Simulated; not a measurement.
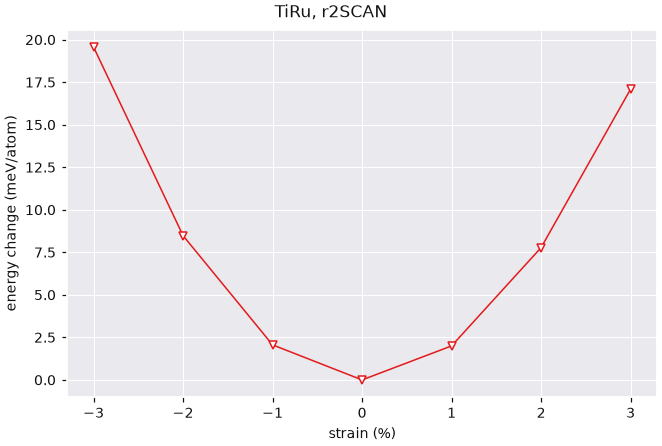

The picture above shows the energy change against strain for TiRu, space group Pm-3m (No. 221).

Structure:
```
CELL_PARAMETERS angstrom
3.06614 0.00000 0.00000
0.00000 3.06614 0.00000
0.00000 0.00000 3.06614
ATOMIC_POSITIONS crystal
Ti 0.50000 0.50000 0.50000
Ru 0.00000 0.00000 0.00000
```

Calculation: energy, stress and cell of a relaxed crystal along a series of strains, atoms and what the cell freedom names relaxed within the symmetry; stress is positive in compression; plane waves with PAW datasets, Γ-centred k mesh; energies extrapolated to zero smearing. Level: r2SCAN, no spin polarisation.

wave cutoff 500 eV; k mesh 14×14×14; occupations Gaussian; smearing width 0.1 eV; strain kind stretch along c with a and b held; cell freedom cell held, only c stretched.

From this curve and the settings, what does the calculation give for the c/a, stress xx and stress zz at the same points?

The c/a rises from 0.97 at strain −3 % to 1.03 at 3 %. The stress xx falls from 3.92 GPa at strain −3 % to −3.19 GPa at 3 %, and changes sign near 0 %. The stress zz falls from 15.06 GPa at strain −3 % to −12.28 GPa at 3 %, and changes sign near 0 %.

```json
{"strain (%)": "-3", "c/a": "0.97", "stress xx (GPa)": "3.92", "stress zz (GPa)": "15.06"}
{"strain (%)": "-2", "c/a": "0.98", "stress xx (GPa)": "2.52", "stress zz (GPa)": "9.70"}
{"strain (%)": "-1", "c/a": "0.99", "stress xx (GPa)": "1.22", "stress zz (GPa)": "4.68"}
{"strain (%)": "0", "c/a": "1.00", "stress xx (GPa)": "0.00", "stress zz (GPa)": "0.00"}
{"strain (%)": "1", "c/a": "1.01", "stress xx (GPa)": "-1.13", "stress zz (GPa)": "-4.36"}
{"strain (%)": "2", "c/a": "1.02", "stress xx (GPa)": "-2.19", "stress zz (GPa)": "-8.45"}
{"strain (%)": "3", "c/a": "1.03", "stress xx (GPa)": "-3.19", "stress zz (GPa)": "-12.28"}
```

Cost: 6 timed runs behind this (r2SCAN single point; inputs of 2 atoms) took 6 to 9.9 s of wall time each (median 7.3 s), on one thread (processor not recorded). The program was a development build.
